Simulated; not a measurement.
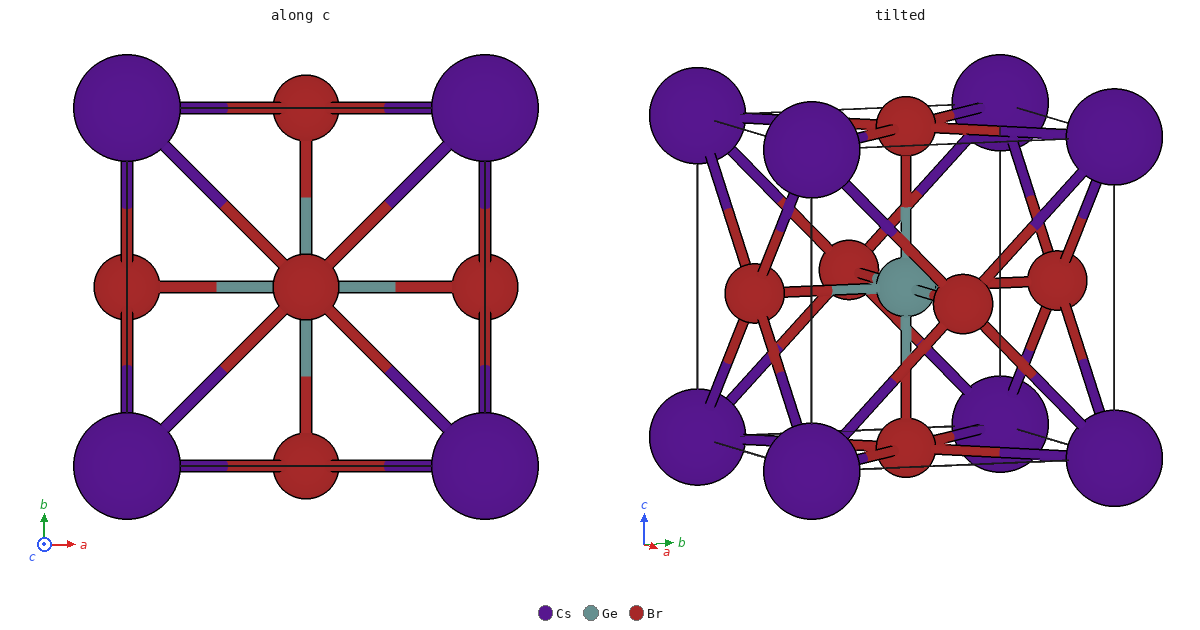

Ball-and-stick representation of a periodic structure, projected along the c axis and slightly off an axis. Lines trace the edges of the conventional unit cell.

CsGeBr$_{3}$, space group Pm-3m (No. 221), a = 5.66 Å, b = 5.66 Å, c = 5.66 Å, α = 90.00°, β = 90.00°, γ = 90.00°.

Method used: unnamed code, DFT PBE, scalar-relativistic, plane waves, PAW. It ran with E_cut = 420 eV, Brillouin-zone sampling on a 6×6×6 mesh, Gaussian smearing of 0.02 eV, no spin polarisation.

Metal or not?

A semiconductor at this level, with a gap of 0.88 eV on the k-mesh (the true edges may lie between mesh points, so the gap can be somewhat smaller).

What is the pressure at this volume?

The computed pressure is -0.6 GPa (stretched: it would shrink).

Its origin is a structure listed in the Materials Project. The cell was then strained or its atoms displaced on purpose. The program was used for an electronic-structure calculation on it.

Time and hardware: the PBE single point behind this (5 atoms in its input) took 3.9 s on one thread of Intel Xeon Platinum 8488C (Sapphire Rapids). The host was shared with other jobs. The program was a development build.
